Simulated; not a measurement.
# Nudged elastic band of NaZr₈S₁₆ (charge +1) (part 2 of 2)

Continued. System: NaZr₈S₁₆ (defect cell, 25 atoms in the cell, total charge +1). Method: DFT PBE, scalar-relativistic, plane waves, PAW, no spin polarisation; cutoff 420 eV, 2×2×2 k-mesh, Gaussian smearing of 0.02 eV. The structure derives from a Materials Project entry. It belongs to a series of runs on one base structure; here: climbing-image band for the jump of Na by 2.10 A.

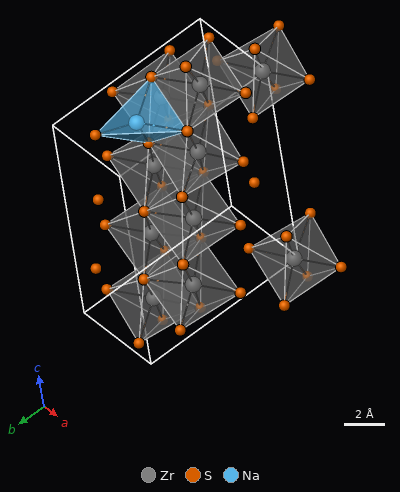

Figure 1. The input geometry (polyhedral view of the cell of the calculation, seen at an oblique angle; polyhedra are completed across the faces of the cell). An atom can appear more than once, as a periodic image.

**Output, continued**
```
--- Forces (eV/Å), atoms counted from 1 ---
  atom   1  Zr     0.00949163    -0.01154917     0.00458580
  atom   2  Zr     0.01090409    -0.01676719    -0.00785723
  atom   3  Zr     0.00420741     0.00142201    -0.00395386
  atom   4  Zr    -0.00409976    -0.00061018     0.00030783
  atom   5  Zr    -0.01130888     0.01749210     0.00812521
  atom   6  Zr    -0.00983491     0.01066830    -0.00474248
  atom   7  Zr     0.02000283     0.00404183     0.00334699
  atom   8  Zr    -0.01894782    -0.00451391    -0.00057297
  atom   9  S      0.00183531    -0.00255123     0.00037121
  atom  10  S      0.01042196     0.00028832    -0.00218545
  atom  11  S     -0.01027256     0.00000243     0.00270489
  atom  12  S      0.00543457     0.00893587     0.00281923
  atom  13  S     -0.00908710    -0.00055619     0.00634378
  atom  14  S     -0.00229106    -0.01071990     0.00423395
  atom  15  S      0.00235189    -0.00308170    -0.00489452
  atom  16  S     -0.00597743    -0.00293340     0.00573450
  atom  17  S      0.00568025     0.00273324    -0.00391346
  atom  18  S      0.00243267     0.01050508    -0.00408586
  atom  19  S      0.01033410    -0.00004733    -0.00262079
  atom  20  S      0.00883235     0.00040319    -0.00563304
  atom  21  S     -0.00583926    -0.00907946    -0.00354219
  atom  22  S     -0.01002999    -0.00021713     0.00107797
  atom  23  S     -0.00807140    -0.00359405     0.00567298
  atom  24  S     -0.00208006     0.00249637    -0.00054866
  atom  25  Na     0.00598965     0.00732454    -0.00078255
  max |Σ_I F_I| component: 9.24e-5 eV/Å
--- Band table (eV) ---
  k-point 0: bands = ["-45.3862", "-43.5586", "-43.5538", "-43.5386", "-43.5333", "-43.5295", "-43.5286", "-43.5100", "-43.5065", "-21.6794", "-21.6777", "-21.6682", "-21.6515", "-21.6448", "-21.6016", "-21.5875", "-21.5794", "-21.5751", "-21.5698", "-21.5633", "-21.5592", "-21.5548", "-21.5445", "-21.5434", "-21.5355", "-21.5349", "-21.5292", "-21.5227", "-21.4976", "-21.4924", "-21.4810", "-21.4742", "-21.4604", "-17.3275", "-17.3130", "-17.3052", "-6.8839", "-6.5939", "-6.5124", "-6.2473", "-6.1450", "-6.1258", "-5.9975", "-5.9903", "-5.9707", "-5.9363", "-5.9297", "-5.9254", "-5.8997", "-5.8435", "-5.7701", "-5.7512", "1.3631", "1.3808", "1.4629", "1.8048", "1.8308", "1.8829", "1.9992", "2.0258", "2.1954", "2.2173", "2.2645", "2.2865", "2.3250", "2.3713", "2.4171", "2.4186", "2.7454", "2.8102", "2.8770", "2.9177", "2.9753", "2.9816", "3.0160", "3.0808", "3.0941", "3.1311", "3.1819", "3.2375", "3.2789", "3.3646", "3.4013", "3.4637", "3.4936", "3.8294", "3.8530", "4.2346", "4.2510", "4.2688", "4.2890", "4.3241", "4.3855", "4.4175", "4.4824", "4.5702", "4.6135", "4.8891", "4.9455", "5.0129", "6.6444", "6.8692", "6.9219", "6.9961", "7.0247", "7.0770", "7.4688", "7.6001", "7.6451", "8.1105", "8.1175", "8.2188", "8.2321", "8.3040", "8.3598", "8.3972", "8.5152", "8.5632", "8.6843", "8.7705", "8.8130", "8.8374", "8.8703", "8.9600", "9.8026"]
  k-point 1: bands = ["-45.3862", "-43.5586", "-43.5538", "-43.5386", "-43.5333", "-43.5295", "-43.5286", "-43.5100", "-43.5065", "-21.6794", "-21.6777", "-21.6682", "-21.6515", "-21.6448", "-21.6015", "-21.5875", "-21.5794", "-21.5751", "-21.5698", "-21.5633", "-21.5592", "-21.5548", "-21.5445", "-21.5434", "-21.5354", "-21.5349", "-21.5292", "-21.5227", "-21.4976", "-21.4924", "-21.4810", "-21.4742", "-21.4604", "-17.3275", "-17.3130", "-17.3052", "-6.9369", "-6.5438", "-6.4760", "-6.2385", "-6.1346", "-6.1138", "-6.0334", "-5.9937", "-5.9817", "-5.9646", "-5.9304", "-5.8994", "-5.8791", "-5.8488", "-5.7819", "-5.7672", "1.3914", "1.4134", "1.5187", "1.5860", "1.7890", "1.8358", "1.9876", "2.0089", "2.0771", "2.1329", "2.2745", "2.3532", "2.3656", "2.3959", "2.5060", "2.5481", "2.7807", "2.8424", "2.9200", "2.9268", "2.9650", "3.0107", "3.0675", "3.0834", "3.1130", "3.1418", "3.1864", "3.2545", "3.3229", "3.3931", "3.4269", "3.5112", "3.5625", "3.7788", "3.8068", "4.0918", "4.1125", "4.2403", "4.2582", "4.2718", "4.3475", "4.4285", "4.5366", "4.5653", "4.7316", "4.7424", "4.9815", "5.0401", "6.7323", "6.8311", "6.8653", "7.0865", "7.0981", "7.1239", "7.4752", "7.6268", "7.6679", "7.9438", "7.9877", "8.0621", "8.1678", "8.1970", "8.4510", "8.4779", "8.5274", "8.6344", "8.7160", "8.7950", "8.8187", "8.8449", "8.9016", "9.0082", "9.6558"]
  k-point 2: bands = ["-45.3862", "-43.5587", "-43.5537", "-43.5385", "-43.5335", "-43.5296", "-43.5285", "-43.5101", "-43.5064", "-21.6894", "-21.6753", "-21.6733", "-21.6339", "-21.6188", "-21.6084", "-21.6018", "-21.5910", "-21.5846", "-21.5784", "-21.5725", "-21.5608", "-21.5478", "-21.5448", "-21.5401", "-21.5306", "-21.5266", "-21.5181", "-21.5080", "-21.5049", "-21.4922", "-21.4900", "-21.4785", "-21.4583", "-17.3275", "-17.3130", "-17.3052", "-6.9459", "-6.4881", "-6.4152", "-6.2646", "-6.2196", "-6.1605", "-6.1117", "-5.9876", "-5.9654", "-5.9568", "-5.9225", "-5.8994", "-5.8701", "-5.8124", "-5.7762", "-5.7263", "1.3018", "1.3672", "1.4102", "1.6948", "1.9310", "1.9853", "2.0442", "2.0787", "2.1626", "2.2222", "2.2993", "2.3339", "2.3670", "2.4074", "2.4567", "2.5075", "2.5367", "2.6936", "2.7446", "2.8087", "2.8238", "2.9625", "3.0002", "3.0905", "3.1352", "3.2259", "3.3032", "3.3186", "3.3733", "3.4265", "3.5304", "3.5671", "3.7362", "3.8267", "3.8498", "4.0009", "4.0438", "4.1403", "4.1880", "4.2367", "4.2748", "4.3856", "4.6022", "4.6957", "4.7068", "4.8156", "4.8864", "5.0436", "6.7341", "6.7765", "7.0203", "7.1959", "7.2476", "7.3425", "7.4012", "7.4457", "7.6756", "7.7357", "7.8479", "7.8817", "8.1155", "8.4116", "8.4976", "8.5607", "8.5887", "8.6626", "8.7213", "8.7513", "8.8289", "8.8976", "8.9222", "9.0445", "9.8114"]
  k-point 3: bands = ["-45.3862", "-43.5587", "-43.5537", "-43.5385", "-43.5335", "-43.5296", "-43.5285", "-43.5101", "-43.5064", "-21.6894", "-21.6753", "-21.6733", "-21.6339", "-21.6188", "-21.6084", "-21.6018", "-21.5910", "-21.5846", "-21.5784", "-21.5725", "-21.5608", "-21.5478", "-21.5448", "-21.5401", "-21.5306", "-21.5266", "-21.5181", "-21.5080", "-21.5049", "-21.4922", "-21.4900", "-21.4785", "-21.4583", "-17.3275", "-17.3130", "-17.3052", "-6.9487", "-6.4872", "-6.4167", "-6.2577", "-6.2087", "-6.1681", "-6.1119", "-5.9937", "-5.9675", "-5.9520", "-5.9208", "-5.8965", "-5.8767", "-5.7998", "-5.7897", "-5.7269", "1.2996", "1.3884", "1.4018", "1.6650", "1.9547", "1.9875", "2.0600", "2.0861", "2.1332", "2.2065", "2.2846", "2.3431", "2.3849", "2.4132", "2.4666", "2.4846", "2.5369", "2.7046", "2.7341", "2.8144", "2.8358", "2.9620", "2.9980", "3.0815", "3.1654", "3.2091", "3.2877", "3.3440", "3.3569", "3.4285", "3.5293", "3.5739", "3.7393", "3.8198", "3.8561", "4.0212", "4.0477", "4.1289", "4.1889", "4.2221", "4.2850", "4.3560", "4.5851", "4.6850", "4.7394", "4.8150", "4.9020", "5.0196", "6.7307", "6.7915", "7.0233", "7.1984", "7.2506", "7.3041", "7.4289", "7.4666", "7.6712", "7.7428", "7.8009", "7.9121", "8.1105", "8.4266", "8.4904", "8.5384", "8.5935", "8.6728", "8.7079", "8.7551", "8.8126", "8.8906", "8.9471", "9.0458", "9.8019"]
this run last wrote the band of iteration 7 to [file]
--- NEB band (7 images, 7 band iterations, 268 SCF iterations) ---
  forward barrier  = 0.165081 eV
  backward barrier = 0.165081 eV
  lagrangian_above_aufbau_ev (what the smearing adds, to first order; not taken off the barriers): saddle image +0.000000 eV, end points +0.000000 and +0.000000 eV
  climbing image's point = of an order that was not read
  energies are F+E_penalty+E_count in eV, relative to image 0
  image     s (Å)  Δ vs image 0  max|band force component| (eV/Å)
      0    0.0000      0.000000                                 —
      1    0.3936      0.030012                          1.527e-2
      2    0.7872      0.114395                          1.718e-2
  *   3    1.1807      0.165081                          1.999e-2
      4    1.5722      0.114948                          1.769e-2
      5    1.9636      0.030373                          1.458e-2
      6    2.3551      0.000000                                 —
  climbing-image geometry (image 3):
  cell:  # Å, volume = 635.8533 Å³
    - [-5.5278126792, -3.1914841384, 6.7579064593]
    - [-5.5278126792, -3.1914841384, -6.7579064593]
    - [9.213021132, -3.1914841384, 0.0]
  atoms:
    - { symbol: Zr, position: [0.8700657594841378, 0.8820694510579793, 0.2510252353332637] }
    - { symbol: Zr, position: [0.7314463657138316, 0.7667053252866941, 0.4942079678372123] }
    - { symbol: Zr, position: [0.5211933570580544, 0.4827911525999581, 0.0012142173221629804] }
    - { symbol: Zr, position: [0.6038548064206809, 0.6423449514366658, 0.7488000354318552] }
    - { symbol: Zr, position: [0.393666518317405, 0.35837720952011015, 0.2558226693987353] }
    - { symbol: Zr, position: [0.2550565343632266, 0.24306863779309035, 0.4990501928980322] }
    - { symbol: Zr, position: [-0.013782654254299679, 0.02001693899742217, 0.0024316985578432464] }
    - { symbol: Zr, position: [0.13895243378215108, 0.10503405779291757, 0.7476469931772606] }
    - { symbol: S, position: [0.1154735415341371, 0.32509494122389526, 0.2621621648101051] }
    - { symbol: S, position: [0.987190895628363, 0.19281583589133372, 0.5119627032329558] }
    - { symbol: S, position: [0.7162493886502733, 0.9544118996261289, 0.005122129880632098] }
    - { symbol: S, position: [0.8570309498181978, 0.08035717269671377, 0.7490591483881656] }
    - { symbol: S, position: [0.5883099648130085, 0.8054712073445683, 0.22997231339800056] }
    - { symbol: S, position: [0.4587442185819301, 0.6825878208428813, 0.48393340627282166] }
    - { symbol: S, position: [0.25026294499603774, 0.4197927891196197, 0.007063819854752185] }
    - { symbol: S, position: [0.34514543338145254, 0.5561716302611058, 0.7565469254742119] }
    - { symbol: S, position: [0.7799470706697609, 0.5689334254840384, -0.006517689651781899] }
    - { symbol: S, position: [0.6663423173144252, 0.4425104912190063, 0.2660693076689283] }
    - { symbol: S, position: [0.40888468708834774, 0.17070667983337756, 0.7449371968558074] }
    - { symbol: S, position: [0.5368180407997729, 0.3196457072573654, 0.5200856930630314] }
    - { symbol: S, position: [0.2681249545636159, 0.044726425793918015, 0.00101735490430499] }
    - { symbol: S, position: [0.13793193746292765, 0.9323073977433866, 0.2381452875607064] }
    - { symbol: S, position: [0.8748365333023519, 0.705284726406788, 0.7429656658395565] }
    - { symbol: S, position: [0.00964364732678974, 0.79998727864024, 0.4878693369410124] }
    - { symbol: Na, position: [0.061101812383420495, 0.5612783053307956, 0.8743891441504258] }
```

**The last band as extended XYZ (Å, eV, eV/Å)**
```
25
Lattice="-5.5278 -3.1915 6.7579 -5.5278 -3.1915 -6.7579 9.2130 -3.1915 0.0000" Properties=species:S:1:pos:R:3:forces:R:3 image=0 energy=-49435.67198
Zr   -7.3824   -6.3692    0.0186    0.0022  -0.0059   0.0051
Zr   -3.7283   -6.3740   -0.2587   -0.0067   0.0035  -0.0053
Zr   -5.5300   -3.2166    0.1391    0.0005   0.0040  -0.0037
Zr   -0.0099   -6.3888   -0.2200    0.0033   0.0030   0.0007
Zr   -1.8369   -3.2085    0.0171   -0.0046   0.0025   0.0061
Zr    1.8195   -3.1810    0.1383    0.0058  -0.0026  -0.0012
Zr   -0.0136   -0.0426   -0.2594   -0.0016  -0.0025  -0.0036
Zr    5.5381   -3.1855    0.1379   -0.0069  -0.0044  -0.0014
S     0.0276   -2.2409   -1.4876    0.0013   0.0030  -0.0003
S    -1.8545   -5.3261    5.3946    0.0020   0.0049   0.0018
S    -9.1684   -5.3548   -1.5838   -0.0019   0.0010  -0.0013
S     1.7338   -5.3819    5.2014    0.0020   0.0005   0.0013
S    -5.6122   -5.2388   -1.4863    0.0046  -0.0008  -0.0010
S    -1.8513   -5.2632   -1.5841    0.0000  -0.0028  -0.0005
S    -3.6978   -2.1341   -1.3640    0.0050  -0.0021   0.0035
S     1.9085   -5.2813   -1.4353   -0.0055  -0.0034   0.0036
S    -7.4745   -4.2350    1.4216   -0.0003  -0.0013   0.0000
S    -3.6631   -4.3547    1.4093    0.0016  -0.0004  -0.0013
S     3.6819   -4.2571    1.5473   -0.0016  -0.0002  -0.0045
S    -0.0347   -4.3554    1.4207   -0.0025   0.0009   0.0007
S    -1.7604   -1.0586    1.4066    0.0006   0.0010   0.0003
S    -3.7606   -4.1870   -5.3487   -0.0010   0.0015  -0.0006
S    -1.8790   -7.4684    1.1514   -0.0004  -0.0001   0.0056
S     0.0459   -4.1870   -5.3506    0.0013  -0.0002   0.0002
Na    3.7991   -4.1878   -3.0737    0.0030   0.0008  -0.0040
25
Lattice="-5.5278 -3.1915 6.7579 -5.5278 -3.1915 -6.7579 9.2130 -3.1915 0.0000" Properties=species:S:1:pos:R:3:forces:R:3 image=2 energy=-49435.55758
Zr   -7.3787   -6.3866   -0.0824    0.0150  -0.0138   0.0144
Zr   -3.7322   -6.3653   -0.2460    0.0152  -0.0202  -0.0043
Zr   -5.5389   -3.2114    0.2376    0.0133  -0.0027  -0.0223
Zr    0.0053   -6.3711   -0.2681    0.0027  -0.0066  -0.0034
Zr   -1.8104   -3.2181    0.2057   -0.0119   0.0093   0.0008
Zr    1.8344   -3.1799    0.0780    0.0019   0.0084   0.0042
Zr   -0.0125   -0.0347   -0.2426    0.0217  -0.0019   0.0016
Zr    5.5385   -3.1740    0.2137   -0.0095  -0.0155  -0.0127
S    -0.0220   -2.2471   -1.4354    0.0089  -0.0078  -0.0020
S    -1.8130   -5.3970    5.3554    0.0137  -0.0027  -0.0066
S    -9.1906   -5.3502   -1.6215   -0.0022  -0.0045   0.0026
S     1.7164   -5.3847    5.2369    0.0097   0.0026   0.0001
S    -5.5877   -5.1915   -1.4794   -0.0014  -0.0073   0.0029
S    -1.8570   -5.1985   -1.5277    0.0049  -0.0177   0.0015
S    -3.6404   -2.1681   -1.1891    0.0079  -0.0069  -0.0230
S     1.9778   -5.2894   -1.4422   -0.0028  -0.0087  -0.0005
S    -7.5141   -4.2801    1.4082    0.0151   0.0007  -0.0076
S    -3.6810   -4.3873    1.4958    0.0095   0.0050  -0.0070
S     3.6566   -4.2321    1.5920    0.0160  -0.0062  -0.0067
S     0.0455   -4.3931    1.4522    0.0065  -0.0015  -0.0096
S    -1.7275   -1.0104    1.4909   -0.0008  -0.0155  -0.0069
S    -3.7269   -4.1810   -5.3838   -0.0034  -0.0066  -0.0024
S    -1.8793   -7.4319    1.1330    0.0025  -0.0160   0.0022
S     0.0143   -4.1500   -5.3520    0.0059  -0.0057  -0.0028
Na    4.3449   -4.5357   -3.2312   -0.1382   0.1421   0.0873
25
Lattice="-5.5278 -3.1915 6.7579 -5.5278 -3.1915 -6.7579 9.2130 -3.1915 0.0000" Properties=species:S:1:pos:R:3:forces:R:3 image=4 energy=-49435.55703
Zr   -7.3631   -6.3955   -0.0782   -0.0012  -0.0098  -0.0045
Zr   -3.7182   -6.3570   -0.2054    0.0110  -0.0092  -0.0019
Zr   -5.5336   -3.2038    0.2670   -0.0018   0.0068   0.0013
Zr    0.0104   -6.3636   -0.2375   -0.0136   0.0033   0.0177
Zr   -1.7961   -3.2100    0.2457   -0.0155   0.0210   0.0062
Zr    1.8504   -3.1884    0.0824   -0.0147   0.0132  -0.0136
Zr   -0.0110   -0.0184   -0.2126    0.0100   0.0152   0.0146
Zr    5.5401   -3.1577    0.2430   -0.0211   0.0023   0.0002
S    -0.0148   -2.2335   -1.4058   -0.0057   0.0058   0.0027
S    -1.8012   -5.3944    5.3837    0.0033   0.0067   0.0018
S    -9.1853   -5.3432   -1.5917   -0.0157   0.0064   0.0069
S     1.7272   -5.3735    5.2675    0.0003   0.0155   0.0066
S    -5.5740   -5.1824   -1.4522   -0.0063   0.0016   0.0100
S    -1.8475   -5.1880   -1.4959   -0.0091  -0.0052   0.0075
S    -3.6487   -2.1433   -1.1332   -0.0069   0.0117  -0.0017
S     1.9853   -5.2949   -1.4083   -0.0152  -0.0003   0.0085
S    -7.5056   -4.2854    1.4419    0.0028   0.0082   0.0018
S    -3.6716   -4.3764    1.5274   -0.0049   0.0175  -0.0014
S     3.6622   -4.2252    1.6214    0.0022   0.0043  -0.0026
S     0.0593   -4.3836    1.4795    0.0011   0.0073  -0.0027
S    -1.7171   -0.9994    1.5213   -0.0100  -0.0027  -0.0007
S    -3.7151   -4.1780   -5.3549   -0.0134   0.0032   0.0060
S    -1.8881   -7.4070    1.1893   -0.0114   0.0034   0.0237
S     0.0213   -4.1367   -5.3224   -0.0090   0.0079   0.0020
Na    4.8811   -5.0207   -3.5278    0.1446  -0.1342  -0.0884
25
Lattice="-5.5278 -3.1915 6.7579 -5.5278 -3.1915 -6.7579 9.2130 -3.1915 0.0000" Properties=species:S:1:pos:R:3:forces:R:3 image=6 energy=-49435.67198
Zr   -7.3476   -6.3937   -0.1391   -0.0037   0.0016   0.0037
Zr   -3.6911   -6.3657   -0.0186    0.0041  -0.0048  -0.0051
Zr   -5.5178   -3.1858    0.2200   -0.0042  -0.0013  -0.0007
Zr    0.0024   -6.3577   -0.1383   -0.0006  -0.0063   0.0012
Zr   -1.7990   -3.2010    0.2594    0.0029   0.0001   0.0036
Zr    1.8545   -3.2049   -0.0171    0.0001   0.0052  -0.0061
Zr   -0.0103   -0.0059   -0.1379    0.0072   0.0038   0.0014
Zr    5.5416   -3.1497    0.2587    0.0003   0.0075   0.0053
S    -0.0456   -2.1963   -1.4066   -0.0011   0.0000  -0.0003
S    -1.7676   -5.3880    5.3486   -0.0004  -0.0016   0.0013
S    -9.2099   -5.3172   -1.5473    0.0010   0.0013   0.0045
S     1.7605   -5.3248    5.3506   -0.0005  -0.0012  -0.0002
S    -5.4933   -5.2188   -1.4216    0.0013  -0.0004   0.0000
S    -1.8641   -5.2196   -1.4092   -0.0008   0.0016   0.0006
S    -3.6483   -2.1069   -1.1514    0.0003   0.0003  -0.0056
S     1.9466   -5.3392   -1.4207    0.0005   0.0026  -0.0008
S    -7.4361   -4.2935    1.4353    0.0057   0.0031  -0.0036
S    -3.6766   -4.3118    1.5838    0.0001   0.0021   0.0013
S     3.6411   -4.2198    1.5841    0.0024  -0.0014   0.0005
S     0.0843   -4.3358    1.4876   -0.0033   0.0004   0.0003
S    -1.7339   -1.0010    1.5565   -0.0015  -0.0015  -0.0013
S    -3.6733   -4.2476   -5.3939   -0.0006  -0.0054  -0.0035
S    -1.8306   -7.4399    1.3633   -0.0053   0.0008  -0.0018
S    -0.0274   -4.1421   -5.2716   -0.0016  -0.0043   0.0010
Na    5.4124   -5.3840   -3.6842   -0.0022  -0.0021   0.0040
```

**Results in brief**

- outcome: converged
- barrier, forward: 0.165 eV
- barrier, backward: 0.165 eV
- electrons treated: 200
- hardware: 4 threads of Arm Neoverse V1, 24 GiB of memory available, shared host
- wall time: 11 min (CPU time 29 min)
- peak memory: 3.3 GiB

The cell is charged and computed with a neutralising background, so its energy and pressure depend on the cell and aren't those of a real crystal. The order of the saddle point was not checked.
